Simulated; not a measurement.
# Calculations on AlGaN2

## 1. Relaxation

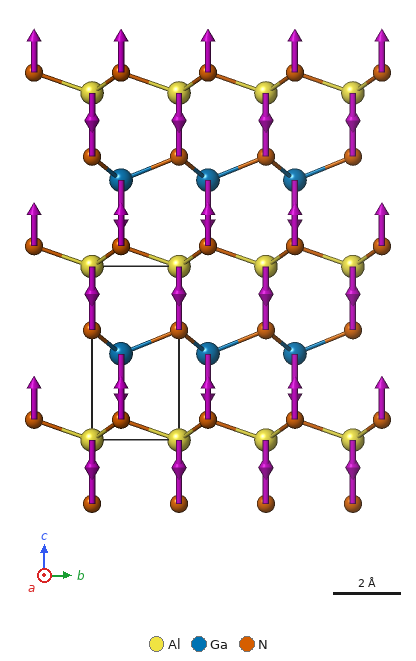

This is a relaxation of a crystal of AlGaN$_{2}$ (set up in P3m1). The starting structure is drawn; purple arrows show the displacements (the part carried along by the change of the cell is left out), 100 times their true length.

Style: ball-and-stick. Shown: the cell of the calculation, repeated 1 × 3 × 2 with one cell outlined, along the a axis.

Case: biaxial strain in the a-b plane of -4.0 %; c and atoms relaxed.

All numbers below come from DFT r2SCAN, scalar-relativistic, plane waves, PAW.

Input
```yaml
crystal:
  lattice:
    - [3.017629527, 0.0, 0.0]
    - [-1.5088147635, 2.6133438296, 0.0]
    - [0.0, 0.0, 5.2152833118]
  atoms:
    - { symbol: Al, position: [0.0, 0.0, 0.9970967748] }
    - { symbol: Ga, position: [0.6666666667, 0.3333333333, 0.4944585617] }
    - { symbol: "N", position: [0.6666666667, 0.3333333333, 0.1145663871] }
    - { symbol: "N", position: [0.0, 0.0, 0.6302782864] }
basis:
  ecutwfc: 500
kpoints:
  mp_grid: { grid: [12, 12, 6] }
hamiltonian:
  xc: r2scan
scf:
  occupations: { method: gaussian, width: 0.02 }
output:
  forces: true
  stress: true
  eigenvalues: true
relax:
  adjacent_minimum: "off"
  f_tol: 0.008
  max_steps: 40
  cell: { stress_tol: 0.015, fix: [a, b, gamma] }
```

Launched with:
```bash
dft run input.yaml --threads 1 --pin off --max-ram 2560MiB --backend cpu --events-out ev --progress --plain --runs-dir out
```

Q: What happened in the run?

A: The atom that moves furthest relative to the cell is Ga2 (0.016 Å along −c). Largest moves by element: Ga 0.016 Å, N 0.015 Å, Al 0.012 Å. The drawn cell changes as follows: a = b unchanged at 3.018 Å, c 5.215 → 5.191 Å (−0.5 %); the volume changes by −0.5 %. Among the contacts that change: Ga2–N3 1.981 → 1.943 Å, Al1–N4 1.913 → 1.877 Å, Ga2–N4 1.881 → 1.891 Å, Al1–N3 1.847 → 1.854 Å. The space group stays P3m1 (No. 156). The energy falls by 3.8 meV per atom in 4 accepted moves (5 points after the start). Largest force component: 0.48 eV/Å at the start, 0.0014 eV/Å at the end. Pressure: 14.12 GPa at the start and 14.60 GPa at the end. At 1 point the geometry stayed and the basis and grid were re-selected for the new cell (energy shift of less than 0.05 meV per atom at most each time). Cost: 95 s on 1 thread of Arm Neoverse V1 (shared host), peak memory 0.5 GiB.

## 2. Relaxation

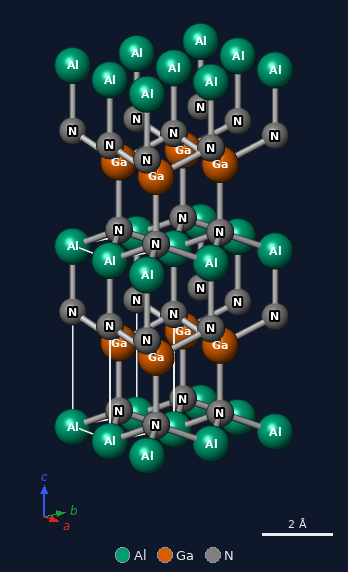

Starting structure of crystalline AlGaN2 (set up in P3m1). The picture is a ball-and-stick view of the cell of the calculation, repeated 2 × 2 × 2 with one cell outlined, seen slightly off an axis.

Case: biaxial strain in the a-b plane of -6.0 %; c and atoms relaxed.

Method: DFT r2SCAN, scalar-relativistic, plane waves, PAW.

The input:
```yaml
crystal:
  lattice:
    - [2.9547622451, 0.0, 0.0]
    - [-1.4773811226, 2.5588991664, 0.0]
    - [0.0, 0.0, 5.2763999131]
  atoms:
    - { symbol: Al, position: [0.0, 0.0, 0.9947338376] }
    - { symbol: Ga, position: [0.6666666667, 0.3333333333, 0.4914079994] }
    - { symbol: "N", position: [0.6666666667, 0.3333333333, 0.1171244928] }
    - { symbol: "N", position: [0.0, 0.0, 0.6331336802] }
basis:
  ecutwfc: 500
kpoints:
  mp_grid: { grid: [12, 12, 6] }
hamiltonian:
  xc: r2scan
scf:
  occupations: { method: gaussian, width: 0.02 }
output:
  forces: true
  stress: true
  eigenvalues: true
relax:
  adjacent_minimum: "off"
  f_tol: 0.008
  max_steps: 40
  cell: { stress_tol: 0.015, fix: [a, b, gamma] }
```

Run as
```bash
dft run input.yaml --threads 1 --pin off --max-ram 2560MiB --backend cpu --events-out ev --progress --plain --runs-dir out
```

### Where does the relaxation end?

Ga2 moves most relative to the cell: 0.017 Å along −c. By element the largest moves are Ga 0.017 Å, N 0.015 Å, Al 0.013 Å. The volume changes by −0.7 %, with a = b unchanged at 2.955 Å, c 5.276 → 5.239 Å (−0.7 %). Some distances before and after: Ga2–N3 1.975 → 1.930 Å, Al1–N4 1.908 → 1.866 Å, Ga2–N4 1.863 → 1.874 Å, Al1–N3 1.824 → 1.832 Å. The space group stays P3m1 (No. 156). Over 4 accepted moves (5 points after the start) the energy falls by 5.3 meV per atom. The largest force component goes from 0.57 to 0.00061 eV/Å. The pressure goes from 22.59 to 23.47 GPa. At 1 point the geometry stayed and the basis and grid were re-selected for the new cell (energy shift of less than 0.05 meV per atom at most each time).

Step by step:

```csv
step,"E − E(0), meV/atom","largest force component, eV/Å","pressure, GPa","volume, Å³/atom",note
0,0.00,0.5673,22.59,9.974,
1,-2.86,0.4180,23.44,9.930,
2,-5.30,0.0448,23.94,9.886,
3,-5.35,0.0262,23.49,9.902,
4,-5.35,0.0006,23.47,9.902,
5,-5.32,0.0006,23.47,9.902,"same geometry, new basis"
```

## 3. Series

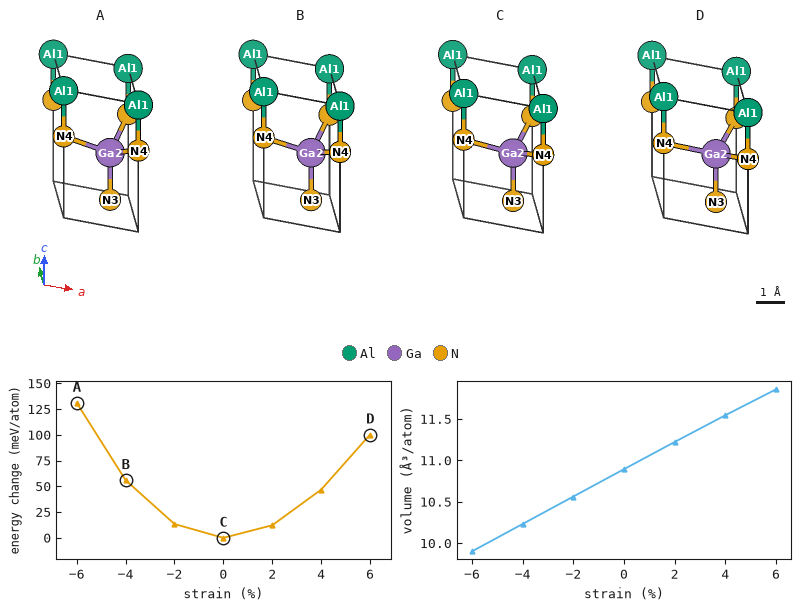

Members of a series of calculations on a crystal of AlGaN2 (set up in P3m1), marked on the first curve. The picture is a ball-and-stick view of the cell of the calculation, seen from a free direction.

The calculation used an electronic-structure code, DFT r2SCAN, scalar-relativistic, plane waves, PAW. (plane-wave cutoff 500 eV; k-point mesh 12 × 12 × 6; occupations gaussian; smearing width 0.02 eV; no spin polarisation)

Q: Describe the series.

A: Biaxial strain in the a–b plane, c and atoms relaxed. A (strain −6.0 %): energy change 131 meV/atom, volume 9.90 Å³ per atom. B (strain −4.0 %): energy change 56.0 meV/atom, volume 10.23 Å³ per atom. C (strain 0.0 %): energy change 0.0 meV/atom, volume 10.90 Å³ per atom. D (strain 6.0 %): energy change 100 meV/atom, volume 11.86 Å³ per atom. The rest compares A with D. The drawn cell changes as follows: a = b 2.955 → 3.332 Å (+12.8 %), c 5.239 → 4.934 Å (−5.8 %); the volume changes by +19.8 %. Some distances before and after: Al–N 1.832 → 1.986 Å, Ga–N 1.874 → 2.006 Å, Ga–N 1.930 → 1.970 Å.
